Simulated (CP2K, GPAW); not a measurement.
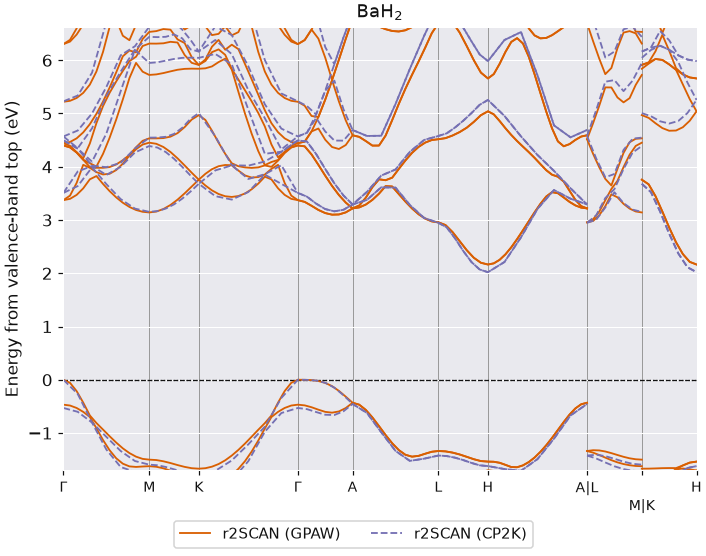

Band structures of BaH2, space group P6_3/mmc, 6 atoms in the cell (a = 4.462 Å, c = 6.055 Å (hexagonal axes)), by two programs with one functional on the same cell. Each is counted from its own valence-band top.

How do the runs compare?

Answer. r2SCAN (GPAW) gives a gap of 2.16 eV along the path and r2SCAN (CP2K) gives a gap of 2.02 eV along the path.

Settings. r2SCAN (GPAW): GPAW PAW data sets (gpaw-data 1.2.1), no spin polarisation, no spin-orbit coupling, 6×6×4 k mesh, 600 eV cutoff, Fermi-Dirac smearing of 0.05 eV (GPAW 26.7.0). r2SCAN (CP2K): POTENTIAL_UZH Ba GTH-SCAN-q10, H GTH-SCAN-q1; TZVP-MOLOPT-SCAN-GTH basis, no spin polarisation, no spin-orbit coupling, 7×7×5 k mesh, Fermi-Dirac smearing of 0.01 eV (CP2K).

Spin-orbit coupling is left out, which matters for Ba. LDA, GGA and most meta-GGA functionals understate gaps. The usual form of BaH2 is orthorhombic (cotunnite). r2SCAN (CP2K): the basis of atomic orbitals isn't converged, which shifts gaps and empty levels. r2SCAN (GPAW): the PAW data sets were made with another functional.

Wall time of the runs with 6 atoms in the input: r2SCAN band structure in GPAW, 7.9 min on one thread of Intel Xeon Platinum 8375C (Ice Lake). The hosts were shared with other jobs.
